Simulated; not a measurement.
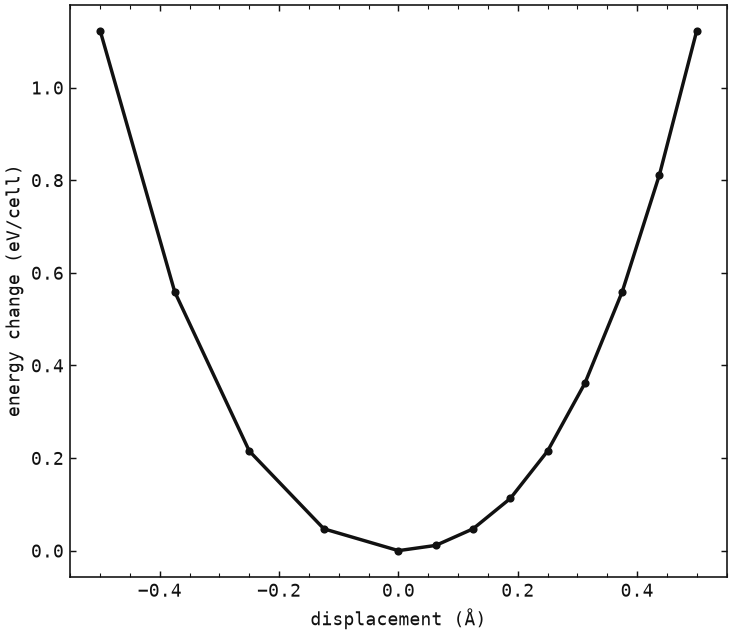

The picture above shows the energy change against displacement for ZrO₂, space group Fm-3m (No. 225).

Starting cell:
```
CELL_PARAMETERS angstrom
0.00000 2.53500 2.53500
2.53500 0.00000 2.53500
2.53500 2.53500 0.00000
ATOMIC_POSITIONS crystal
Zr 0.00000 0.00000 0.00000
O 0.25000 0.25000 0.25000
O 0.75000 0.75000 0.75000
```

Calculation: all atoms of one element of a crystal moved along a line, all else fixed, by plane-wave density functional theory with PAW datasets, free energies less that of the undisturbed cell, pressure positive in compression; scalar-relativistic. Level: r2SCAN, no spin polarisation.

| setting | value |
| --- | --- |
| wave cutoff | 500 eV |
| k mesh | 8×8×8 |
| occupations | Gaussian |
| smearing width | 0.05 eV |
| k shift | (0, 0, 0) (mesh steps) |
| start | as given |
| moved element | O |
| direction | (0, 0, −1) (Cartesian unit vector) |

The points at displacement −0.375, −0.125, 0.25 and 0.5 follow from computed ones by symmetry.

From this curve and the settings, what does the calculation give for the force along the direction (sum over moved atoms), pressure and gap on the k mesh at the same points?

The force along the direction (sum over moved atoms) falls from 5.4 eV/Å at displacement −0.5000 Å to −5.4 eV/Å at 0.5000 Å, and changes sign near 0.00 Å. The pressure goes from 30.7 GPa at displacement −0.5000 Å to 30.7 GPa at 0.5000 Å, not monotonically, with a low of 3.0 GPa at 0.0000 Å. The gap on the k mesh stays open and runs from 3.135 eV at displacement −0.5000 Å to 3.135 eV at 0.5000 Å, with its largest value, 3.922 eV, at 0.0000 Å.

```json
{"displacement (Å)": "-0.5000", "force along the direction (sum over moved atoms) (eV/Å)": "5.4", "pressure (GPa)": "30.7", "gap on the k mesh (eV)": "3.135"}
{"displacement (Å)": "-0.3750", "force along the direction (sum over moved atoms) (eV/Å)": "3.6", "pressure (GPa)": "18.7", "gap on the k mesh (eV)": "3.477"}
{"displacement (Å)": "-0.2500", "force along the direction (sum over moved atoms) (eV/Å)": "2.0", "pressure (GPa)": "10.0", "gap on the k mesh (eV)": "3.813"}
{"displacement (Å)": "-0.1250", "force along the direction (sum over moved atoms) (eV/Å)": "0.8", "pressure (GPa)": "4.8", "gap on the k mesh (eV)": "3.876"}
{"displacement (Å)": "0.0000", "force along the direction (sum over moved atoms) (eV/Å)": "0.0", "pressure (GPa)": "3.0", "gap on the k mesh (eV)": "3.922"}
{"displacement (Å)": "0.0625", "force along the direction (sum over moved atoms) (eV/Å)": "-0.4", "pressure (GPa)": "3.4", "gap on the k mesh (eV)": "3.909"}
{"displacement (Å)": "0.1250", "force along the direction (sum over moved atoms) (eV/Å)": "-0.8", "pressure (GPa)": "4.8", "gap on the k mesh (eV)": "3.876"}
{"displacement (Å)": "0.1875", "force along the direction (sum over moved atoms) (eV/Å)": "-1.3", "pressure (GPa)": "6.9", "gap on the k mesh (eV)": "3.841"}
{"displacement (Å)": "0.2500", "force along the direction (sum over moved atoms) (eV/Å)": "-2.0", "pressure (GPa)": "10.0", "gap on the k mesh (eV)": "3.813"}
{"displacement (Å)": "0.3125", "force along the direction (sum over moved atoms) (eV/Å)": "-2.7", "pressure (GPa)": "14.0", "gap on the k mesh (eV)": "3.706"}
{"displacement (Å)": "0.3750", "force along the direction (sum over moved atoms) (eV/Å)": "-3.6", "pressure (GPa)": "18.7", "gap on the k mesh (eV)": "3.477"}
{"displacement (Å)": "0.4375", "force along the direction (sum over moved atoms) (eV/Å)": "-4.5", "pressure (GPa)": "24.3", "gap on the k mesh (eV)": "3.284"}
{"displacement (Å)": "0.5000", "force along the direction (sum over moved atoms) (eV/Å)": "-5.4", "pressure (GPa)": "30.7", "gap on the k mesh (eV)": "3.135"}
```

Note: reference crystal is not relaxed.

Time and hardware: 8 of the runs behind this (r2SCAN single point; inputs of 3 atoms) needed 6.6 to 13 s of wall time each (median 13 s), on one thread of Intel Xeon at 2.5 GHz (Skylake/Cascade Lake), where recorded. Some hosts were shared with other jobs. The program was a development build.
